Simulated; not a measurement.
The calculation's input:

```
crystal:
  lattice:
    - [-1.2281241545, 2.1264611631, 0.0]
    - [-1.2281241545, -2.1264611631, 0.0]
    - [0.0, 0.0, 14.2311090042]
  atoms:
    - { symbol: C, position: [0.9166750129, 0.0833249871, 0.3749609415] }
    - { symbol: C, position: [0.9166750129, 0.0833249871, 0.8749609415] }
    - { symbol: C, position: [0.4166750129, 0.5833249871, 0.1250390585] }
    - { symbol: C, position: [0.4166750129, 0.5833249871, 0.6250390585] }
    - { symbol: C, position: [0.0833249871, 0.9166750129, 0.1250390585] }
    - { symbol: C, position: [0.0833249871, 0.9166750129, 0.6250390585] }
    - { symbol: C, position: [0.5833249871, 0.4166750129, 0.3749609415] }
    - { symbol: C, position: [0.5833249871, 0.4166750129, 0.8749609415] }
basis:
  ecutwfc: 500
kpoints:
  mp_grid: { grid: [22, 22, 4] }
hamiltonian:
  xc: r2scan
scf:
  occupations: { method: gaussian, width: 0.15 }
output:
  forces: true
  stress: true
  eigenvalues: true
  write_density: true
  write_potential: true
  elf: true
  volumetric_format: npy
```

Run with:

```sh
dft run input.yaml --threads 2 --pin off --max-ram 5120MiB --backend cpu --events-out ev --progress --plain --runs-dir out
```

Space group Fmmm (the run itself found Cmme); a cell that goes back to a database of computed crystals (as listed there, or changed since), not necessarily the ambient phase.

Method: DFT r2SCAN, scalar-relativistic, plane waves, PAW.

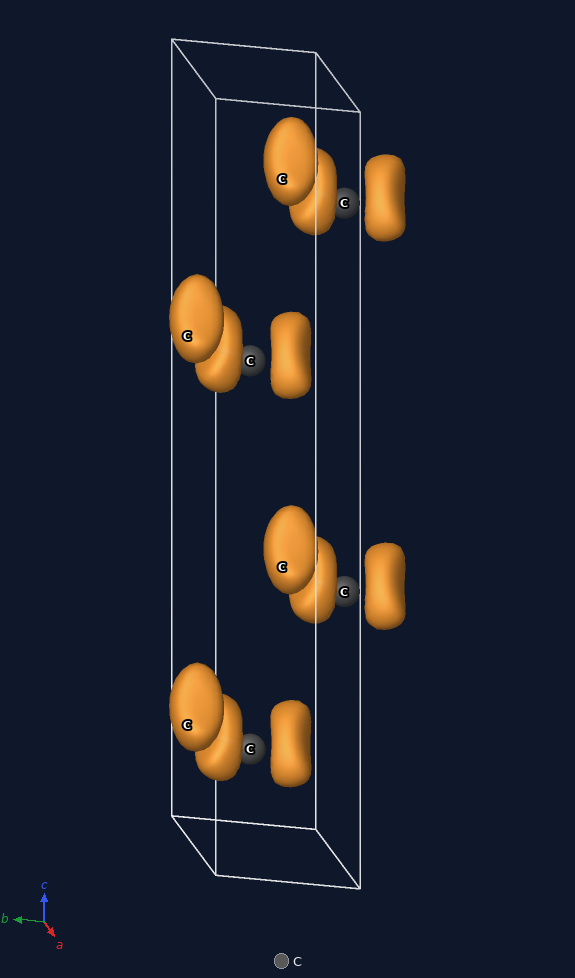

C. Isosurface of the ELF at 0.75 (orange), seen at an oblique angle. Only the valence region is drawn (cores and ρ < 0.01 e/Å³ removed). Sticks mark near contacts.

Identify the bonds, lone pairs and shells in this picture.

Answer. The surface consists of twelve regions between bonded C–C atoms (shared pairs), counted in one cell of 8 atoms. Any copies at cell faces, edges or corners count once.

Values along some short contacts:
C–C (1.42 Å): the ELF peaks at about 0.95 between the atoms: a covalent bond.

The r2SCAN single point behind this (8 atoms in its input) took 1.9 min of wall time on 2 threads of Intel Xeon at 2.5 GHz (Skylake/Cascade Lake), with a peak memory of 1 GiB. The host was shared, and the program was a development build.
